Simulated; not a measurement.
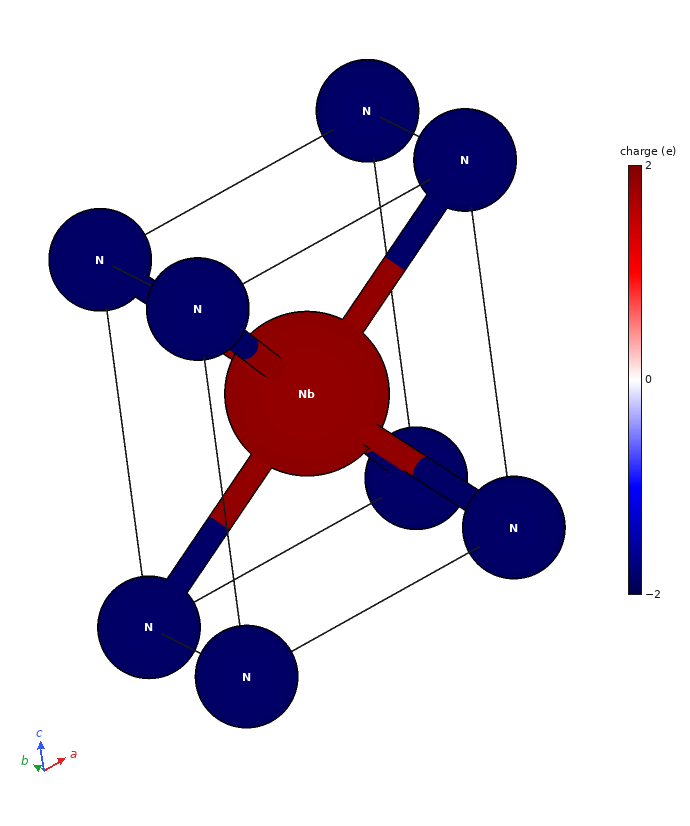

Figure: ball-and-stick view slightly off an axis. Lines trace the edges of the simulation cell. The atoms of this NbN cell are coloured by their Bader charge.

Method used: DFT, PAW plane waves, r2SCAN. It ran with a kinetic-energy cutoff of 500 eV, Brillouin-zone sampling on a 13×13×13 mesh, Fermi-Dirac smearing of 0.1 eV, no spin polarisation.

Question: Who donates electrons here and who accepts them?

Answer: Most positive: Nb; most negative: N. Charges: about Nb +1.8 e; N -1.8 e.

Provenance: a structure as deposited in the Crystallography Open Database, scaled to 101.7 % of the listed volume; not relaxed. It went into a calculation with the program.

The run behind this (2 atoms in its input) took 14 s on one thread of Intel Xeon Platinum 8375C (Ice Lake), with a peak memory of 0.46 GiB. The host was shared, and the program was a development build.
